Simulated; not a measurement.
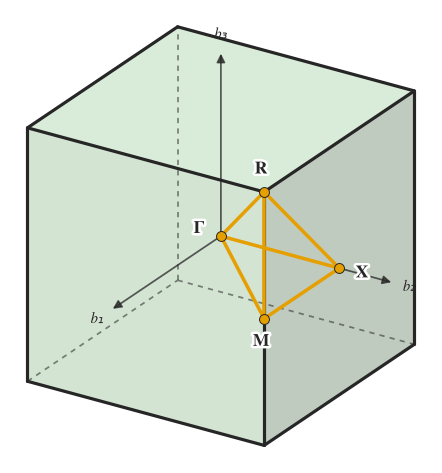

The first Brillouin zone and its special points. Crystal: YPb₃, a calculation's input that goes back to an entry of the Crystallography Open Database (an earlier step may have relaxed or displaced it). The drawing is computed from the coordinates (standard cell, symmetry found to 0.002 Å).

Space group Pm-3m (No. 221); a = 4.823 Å, b = 4.823 Å, c = 4.823 Å, α = 90.00°, β = 90.00°, γ = 90.00°.

Labels and path follow the convention of Hinuma et al. (2017), as computed by seekpath; the arrows show the directions of the reciprocal primitive vectors b₁, b₂, b₃, in which coordinates are given; lengths include the factor 2π.

### List the special points with their coordinates and distances from Γ.

```csv
point,k₁,k₂,k₃,length of k (1/Å)
Γ,0,0,0,0.000
R,1/2,1/2,1/2,1.128
M,1/2,1/2,0,0.921
X,0,1/2,0,0.651
```

### What is the zone's volume?

(2π)³ over the primitive cell's volume of 112.19 Å³: 2.21 Å⁻³.

Timing: the run behind this (4 atoms in its input) took 2 min (wall time) on one thread (processor not recorded). The program was a development build.
